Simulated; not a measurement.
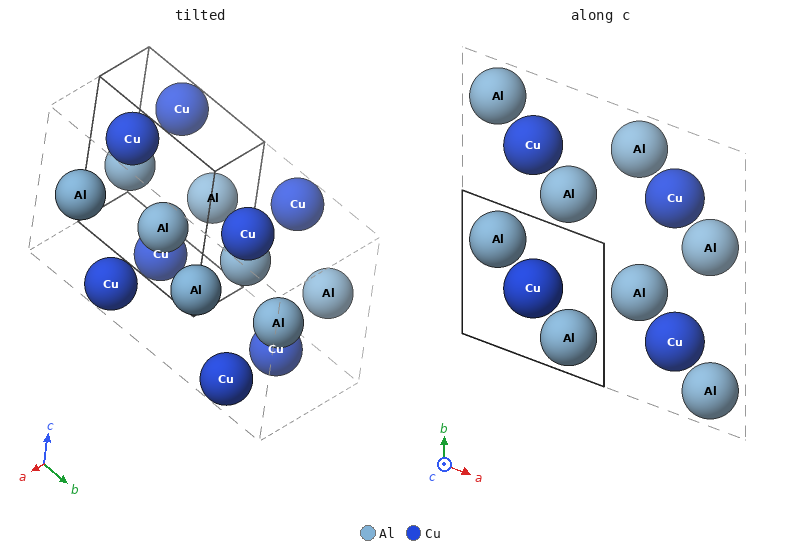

The image is a spheres-only drawing of a crystal, viewed slightly off an axis and along the c axis. A 2×2×1 array of cells is drawn; the simulation cell has the solid edges.

Full input:
```yaml
crystal:
  lattice:
    - [-2.0446280232, 2.2235329752, 2.8912313231]
    - [2.0446280232, -2.2235329752, 2.8912313231]
    - [2.0446280232, 2.2235329752, -2.8912313231]
  atoms:
    - { symbol: Al, position: [0.75, 0.25, 0.5] }
    - { symbol: Al, position: [0.25, 0.75, 0.5] }
    - { symbol: Cu, position: [0.5, 0.5, 0.0] }
basis:
  ecutwfc: 420
kpoints:
  mp_grid: { grid: [16, 16, 16] }
hamiltonian:
  xc: pbe
scf:
  occupations: { method: gaussian, width: 0.15 }
output:
  forces: true
  stress: true
  eigenvalues: true
```
Run as:
```sh
dft run input.yaml --threads 1 --pin off --max-ram 2560MiB --backend cpu --events-out ev --progress --plain --runs-dir out
```

Results below were computed with an electronic-structure code, DFT PBE, scalar-relativistic, plane waves, PAW; the settings were a basis cut at 420 eV, a 16×16×16 grid in reciprocal space, Gaussian smearing of 0.15 eV, no spin polarisation.

### Is it conducting or gapped at this level?

No gap: in this calculation bands cross the Fermi level.

### What pressure does the calculation give for this cell?

The computed pressure is -5.9 GPa (stretched: it would shrink). The stress isn't hydrostatic: its largest component is 12.2 GPa in size.

The structure was taken from a structure listed in the Materials Project. The cell was then strained or its atoms displaced on purpose. It was run through an electronic-structure code as a DFT input.

At this level of theory the cell isn't at rest (stretched, at -6 GPa), so its distances can differ from those at equilibrium, the more so the softer the solid.

Run time: the PBE single point behind this (3 atoms in its input) took 24 s on one thread of Intel Xeon Platinum 8259CL (Skylake/Cascade Lake), with a peak memory of 0.75 GiB. The host was shared, so the time is rough. The program was a development build.
